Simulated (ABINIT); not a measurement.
System: cubic perovskite-type BaFeO₃, space group Pm-3m, 5 atoms in the cell.

```
Ba Fe O
1.0
     4.02000    0.00000    0.00000
     0.00000    4.02000    0.00000
     0.00000    0.00000    4.02000
Ba Fe O
1 1 3
Direct
  0.00000 0.00000 0.00000
  0.50000 0.50000 0.50000
  0.50000 0.00000 0.50000
  0.00000 0.50000 0.50000
  0.50000 0.50000 0.00000
```

Method: PBEsol, JTH PAW PBE v2.0, collinear spin, ferromagnetic start, no spin-orbit coupling, 5×5×5 k mesh, 707 eV cutoff, Fermi-Dirac smearing of 0.05 eV (ABINIT 10.8.3 (patched build)).

What will the band structure look like? The path is Γ–X–M–Γ–R–X.

A metal: 2 spin-up and 3 spin-down bands cross the Fermi level along this path. Bands cross the Fermi level on every line of the path. At R the nearest levels lie 0.28 eV below and 1.41 eV above the Fermi level.

The run ends ferromagnetic, with 3.76 μB a cell. This set's barium file shifts pressures by 1.5 GPa and gaps by 0.1 eV against other sets. The PAW data sets were made with another functional. A cell with one magnetic atom can't hold antiferromagnetic order, which such compounds often take. Semilocal functionals often make such compounds metallic where correlation or magnetic order opens a gap, which also shifts bond lengths. The k mesh is thin for a metal, so its Fermi level is uncertain. The cell is at −12 GPa in this functional. Bands are joined in order of energy, so crossings between the computed points show as kinks or gaps.

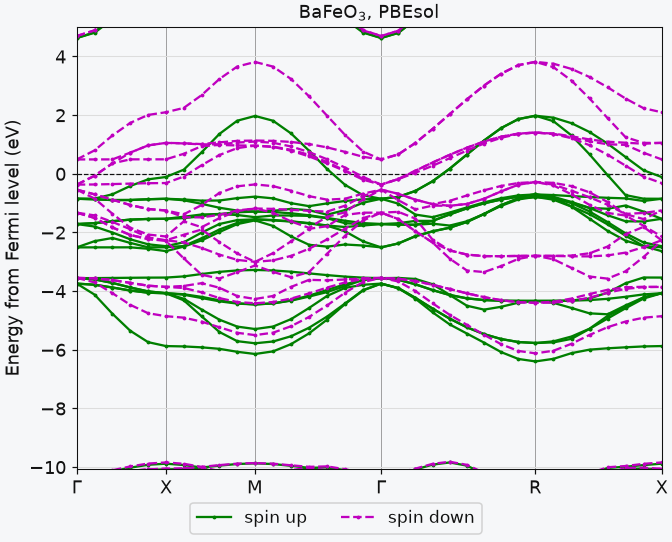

Band structure. Energies are counted from the Fermi level.

Time and hardware: the PBEsol band structure behind this (5 atoms in its input) took 5.5 min (wall time) on one thread of Intel Xeon Platinum 8375C (Ice Lake). Command: `abinit run.abi > log 2>&1`. The host was shared with other jobs, which can slow a run.
